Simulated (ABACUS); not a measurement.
# Electronic-structure run of Na2S (part 1 of 2)

Na2S (3 atoms in the cell), computed with Kohn-Sham DFT of a periodic cell, PBEsol, PseudoDojo NC SR 0.5 PBE stringent, no spin polarisation (ABACUS 3.10.1).

The structure derives from an entry of the Crystallography Open Database. It belongs to a series of runs on one base structure; here: bands on the converged density.

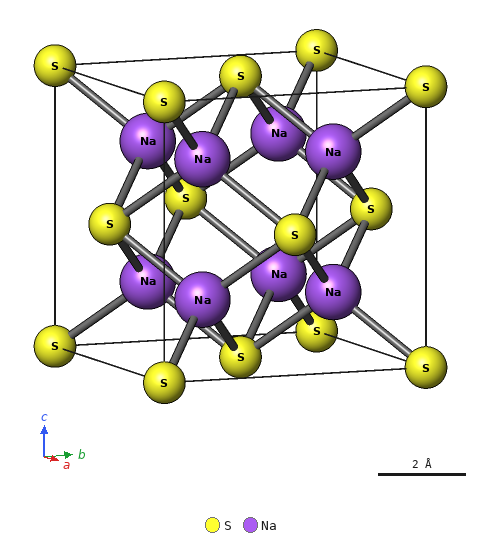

Fig. 1: The structure as given in the input (ball-and-stick view of the cell 4 times as large as that of the calculation, set on its symmetry axes, seen slightly off an axis). An atom can appear more than once, as a periodic image. Near neighbours in the periodic cell (some may lie outside the picture): S has 8 Na at 2.83 Å; Na has 4 S at 2.83 Å.

Input
```
INPUT_PARAMETERS
suffix              Na2S
calculation         nscf
basis_type          pw
pseudo_dir          ./
symmetry            -1
dft_functional      pbesol
ecutwfc             89.0
pseudo_rcut         7
nspin               1
nbands              22
ks_solver           dav
smearing_method     fd
smearing_sigma      0.00367493
scf_thr             1e-08
scf_nmax            100
mixing_type         broyden
mixing_beta         0.7
init_chg            file
pw_diag_thr         1e-07
out_band            1
kpar                4
```

File STRU
```
ATOMIC_SPECIES
S 32.0600 S.upf
Na 22.9898 Na.upf

LATTICE_CONSTANT
1.8897261246

LATTICE_VECTORS
0.0000000000 3.2735000000 3.2735000000
3.2735000000 0.0000000000 3.2735000000
3.2735000000 3.2735000000 0.0000000000

ATOMIC_POSITIONS
Direct

S
0.0
1
0.0000000000 0.0000000000 0.0000000000 1 1 1

Na
0.0
2
0.7500000000 0.7500000000 0.7500000000 1 1 1
0.2500000000 0.2500000000 0.2500000000 1 1 1
```

File KPT
```
K_POINTS
12
Line
0.00000000 0.00000000 0.00000000 10 // G
0.50000000 0.00000000 0.50000000 10 // X
0.50000000 0.25000000 0.75000000 10 // W
0.37500000 0.37500000 0.75000000 10 // K
0.00000000 0.00000000 0.00000000 10 // G
0.50000000 0.50000000 0.50000000 10 // L
0.62500000 0.25000000 0.62500000 10 // U
0.50000000 0.25000000 0.75000000 10 // W
0.50000000 0.50000000 0.50000000 10 // L
0.37500000 0.37500000 0.75000000 1 // K
0.62500000 0.25000000 0.62500000 10 // U
0.50000000 0.00000000 0.50000000 1 // X
```

Launch command:
```bash
OMP_NUM_THREADS=1 mpirun -np 4 abacus > log
```

Log
```
ABACUS v3.10.1

               Atomic-orbital Based Ab-initio Computation at UStc

 ------------------------------------------------------------------------------------

 READING GENERAL INFORMATION
                           global_out_dir = OUT.Na2S/
                           global_in_card = INPUT
                               pseudo_dir = ./
                              orbital_dir =
                                    DSIZE = 4
                                    GSIZE = 1

 READING UNITCELL INFORMATION
                                    ntype = 2
                  lattice constant (Bohr) = 1.88973
              lattice constant (Angstrom) = 1

 READING ATOM TYPE 1
                               atom label = S
                      L=0, number of zeta = 1
                      L=1, number of zeta = 1
                      L=2, number of zeta = 1
             number of atom for this type = 1

 READING ATOM TYPE 2
                               atom label = Na
                      L=0, number of zeta = 1
                      L=1, number of zeta = 1
                      L=2, number of zeta = 1
             number of atom for this type = 2

                        TOTAL ATOM NUMBER = 3
DIRECT COORDINATES
    atom                   x                   y                   z     mag                  vx                  vy                  vz
taud_S1            0.0000000000        0.0000000000        0.0000000000  0.0000        0.0000000000        0.0000000000        0.0000000000
taud_Na1            0.7500000000        0.7500000000        0.7500000000  0.0000        0.0000000000        0.0000000000        0.0000000000
taud_Na2            0.2500000000        0.2500000000        0.2500000000  0.0000        0.0000000000        0.0000000000        0.0000000000

                          Volume (Bohr^3) = 473.439
                             Volume (A^3) = 70.1563

 Lattice vectors: (Cartesian coordinate: in unit of a_0)
                   +0             +3.2735             +3.2735
              +3.2735                  +0             +3.2735
              +3.2735             +3.2735                  +0
 Reciprocal vectors: (Cartesian coordinate: in unit of 2 pi/a_0)
            -0.152742           +0.152742           +0.152742
            +0.152742           -0.152742           +0.152742
            +0.152742           +0.152742           -0.152742
 The esolver type has been set to : ksdft_pw

                PAO radial cut off (Bohr) = 7

 Read in pseudopotential file is S.upf
                     pseudopotential type = NC
          exchange-correlation functional = PBE
                 nonlocal core correction = 1
                        valence electrons = 6
                                     lmax = 2
                           number of zeta = 2
                     number of projectors = 6
                           L of projector = 0
                           L of projector = 0
                           L of projector = 1
                           L of projector = 1
                           L of projector = 2
                           L of projector = 2
 XC functional updated to : pbesol
          exchange-correlation functional = PBESOL
                PAO radial cut off (Bohr) = 7

 Read in pseudopotential file is Na.upf
                     pseudopotential type = NC
          exchange-correlation functional = PBE
                 nonlocal core correction = 0
                        valence electrons = 9
                                     lmax = 1
                           number of zeta = 3
                     number of projectors = 4
                           L of projector = 0
                           L of projector = 0
                           L of projector = 1
                           L of projector = 1
 XC functional updated to : pbesol
          exchange-correlation functional = PBESOL
     initial pseudo atomic orbital number = 14

 SETUP THE ELECTRONS NUMBER
             electron number of element S = 6
       total electron number of element S = 6
            electron number of element Na = 9
      total electron number of element Na = 18
            AUTOSET number of electrons:  = 24
                           occupied bands = 12
                                   NBANDS = 22
                                   NLOCAL = 27

%%%%%%%%%%%%%%%%%%%%%%%%%%%%%%%%%%%%%%%%%%%%%%%%%%%%%%%%%%%%%%%%%%%%%%%%%%%%%%%%%%%%%%%%%%%%%%%%%%%%%%%%%%
 Warning: the number of valence electrons in pseudopotential > 1 for Na: [Ne] 3s1
 Pseudopotentials with additional electrons can yield (more) accurate outcomes, but may be less efficient.
 If you're confident that your chosen pseudopotential is appropriate, you can safely ignore this warning.
%%%%%%%%%%%%%%%%%%%%%%%%%%%%%%%%%%%%%%%%%%%%%%%%%%%%%%%%%%%%%%%%%%%%%%%%%%%%%%%%%%%%%%%%%%%%%%%%%%%%%%%%%%

 SETUP THE PLANE WAVE BASIS
 energy cutoff for charge/potential (unit:Ry) = 356
            fft grid for charge/potential = [ 54, 54, 54 ]
                        fft grid division = [ 1, 1, 1 ]
        big fft grid for charge/potential = [ 54, 54, 54 ]
                                     nbxx = 157464
                                     nrxx = 157464

 SETUP PLANE WAVES FOR CHARGE/POTENTIAL
                    number of plane waves = 53977
                         number of sticks = 1891

 PARALLEL PW FOR CHARGE/POTENTIAL
     PROC   COLUMNS(POT)             PW
        1           1891          53977
 --------------- sum -------------------
        1           1891          53977
                            number of |g| = 464
                                  max |g| = 32.1954
                                  min |g| = 0

----------- Double Check Mixing Parameters Begin ------------
mixing_type: broyden
mixing_beta: 0.7
mixing_gg0: 1
mixing_gg0_min: 0.1
mixing_ndim: 8
----------- Double Check Mixing Parameters End ------------

 SETUP K-POINTS
                                    nspin = 1
                                   nkstot = 102
K-POINTS DIRECT COORDINATES
 KPOINTS    DIRECT_X    DIRECT_Y    DIRECT_Z  WEIGHT
       1  0.00000000  0.00000000  0.00000000  1.0000
       2  0.05000000  0.00000000  0.05000000  1.0000
       3  0.10000000  0.00000000  0.10000000  1.0000
       4  0.15000000  0.00000000  0.15000000  1.0000
       5  0.20000000  0.00000000  0.20000000  1.0000
       6  0.25000000  0.00000000  0.25000000  1.0000
       7  0.30000000  0.00000000  0.30000000  1.0000
       8  0.35000000  0.00000000  0.35000000  1.0000
       9  0.40000000  0.00000000  0.40000000  1.0000
      10  0.45000000  0.00000000  0.45000000  1.0000
      11  0.50000000  0.00000000  0.50000000  1.0000
      12  0.50000000  0.02500000  0.52500000  1.0000
      13  0.50000000  0.05000000  0.55000000  1.0000
      14  0.50000000  0.07500000  0.57500000  1.0000
      15  0.50000000  0.10000000  0.60000000  1.0000
      16  0.50000000  0.12500000  0.62500000  1.0000
      17  0.50000000  0.15000000  0.65000000  1.0000
      18  0.50000000  0.17500000  0.67500000  1.0000
      19  0.50000000  0.20000000  0.70000000  1.0000
      20  0.50000000  0.22500000  0.72500000  1.0000
      21  0.50000000  0.25000000  0.75000000  1.0000
      22  0.48750000  0.26250000  0.75000000  1.0000
      23  0.47500000  0.27500000  0.75000000  1.0000
      24  0.46250000  0.28750000  0.75000000  1.0000
      25  0.45000000  0.30000000  0.75000000  1.0000
      26  0.43750000  0.31250000  0.75000000  1.0000
      27  0.42500000  0.32500000  0.75000000  1.0000
      28  0.41250000  0.33750000  0.75000000  1.0000
      29  0.40000000  0.35000000  0.75000000  1.0000
      30  0.38750000  0.36250000  0.75000000  1.0000
[... 72 further k points ...]

           k-point number in this process = 26
       minimum distributed K point number = 25

[... K-POINTS CARTESIAN COORDINATES: 26 rows ...]

[... K-POINTS DIRECT COORDINATES: 26 rows ...]

 SETUP PLANE WAVES FOR WAVE FUNCTIONS
     energy cutoff for wavefunc (unit:Ry) = 89
              fft grid for wave functions = [ 54, 54, 54 ]
                    number of plane waves = 7943
                         number of sticks = 517

 PARALLEL PW FOR WAVE FUNCTIONS
     PROC   COLUMNS(POT)             PW
        1            517           7943
 --------------- sum -------------------
        1            517           7943

 SETUP NONLOCAL PSEUDOPOTENTIALS IN PLANE WAVE BASIS
 S non-local projectors:
 projector 1 L=0
 projector 2 L=0
 projector 3 L=1
 projector 4 L=1
 projector 5 L=2
 projector 6 L=2
 Na non-local projectors:
 projector 1 L=0
 projector 2 L=0
 projector 3 L=1
 projector 4 L=1
      TOTAL NUMBER OF NONLOCAL PROJECTORS = 34

 Init Non-Local PseudoPotential table :
 Init Non-Local-Pseudopotential done.

                                     npwx = 6742

 Make real space PAO into reciprocal space.
       max mesh points in Pseudopotential = 701
     dq(describe PAO in reciprocal space) = 0.01
                                    max q = 1136

 number of pseudo atomic orbitals for S is 2
WARNING: norm of atomic wavefunction # 1 of atomic type S is 0.999996, renormalized
WARNING: norm of atomic wavefunction # 2 of atomic type S is 0.999693, renormalized

 number of pseudo atomic orbitals for Na is 3
WARNING: norm of atomic wavefunction # 3 of atomic type Na is 0.965913, renormalized

 -------------------------------------------
 NONSELF-CONSISTENT
 -------------------------------------------
                                 init_chg = file
 try to read charge from file
 Read in the charge density: OUT.Na2S//Na2S-CHARGE-DENSITY.restart
```
